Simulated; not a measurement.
The structure in question:

```cif
data_structure
_symmetry_space_group_name_H-M 'P 1'
_symmetry_Int_Tables_number 1
_cell_length_a 5.5429
_cell_length_b 5.5429
_cell_length_c 5.5429
_cell_angle_alpha 90.000
_cell_angle_beta 90.000
_cell_angle_gamma 90.000
_cell_volume 170.30
loop_
_atom_site_label
_atom_site_type_symbol
_atom_site_fract_x
_atom_site_fract_y
_atom_site_fract_z
_atom_site_occupancy
Si1 Si 0.00000 0.00000 0.00000 1
Ge1 Ge 0.25000 0.25000 0.25000 1
Si2 Si 0.00000 0.50000 0.50000 1
Ge2 Ge 0.25000 0.75000 0.75000 1
Si3 Si 0.50000 0.00000 0.50000 1
Ge3 Ge 0.75000 0.25000 0.75000 1
Si4 Si 0.50000 0.50000 0.00000 1
Ge4 Ge 0.75000 0.75000 0.25000 1
```

> Characterise the structure given above.

Its composition is SiGe. The lattice is face-centred cubic and the space group F-43m (No. 216). Type of structure: zinc blende (sphalerite type). It has 8 atoms to the cell (4 Si, 4 Ge). About every Si there are four Ge in a tetrahedral arrangement at 2.40 Å. Each Ge has four Si in a tetrahedral arrangement at 2.40 Å. The bonds build a three-dimensional framework.

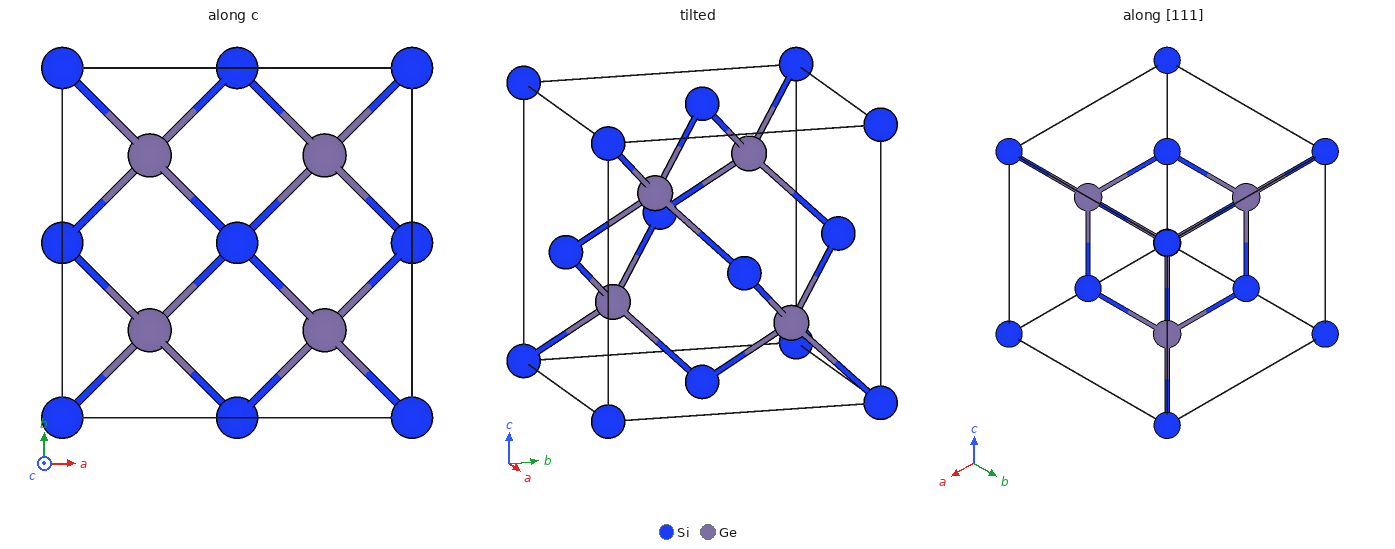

Structure drawing (ball-and-stick), viewed along the c axis, slightly off an axis and along [111]. The outline marks the conventional unit cell.

Its origin is a structure listed in the Materials Project. Earlier steps of the study may have refined or changed the cell and positions. A calculation with the program used it as input.

A run of the PBE single point behind this (2 atoms in its input) needed 1.3 s on one thread of Arm Neoverse V1. Launch command: `dft run input.yaml --threads 1 --pin off --max-ram 2560MiB --backend cpu --events-out ev --progress --plain --runs-dir out`. The host was shared with other jobs. The program was a development build.
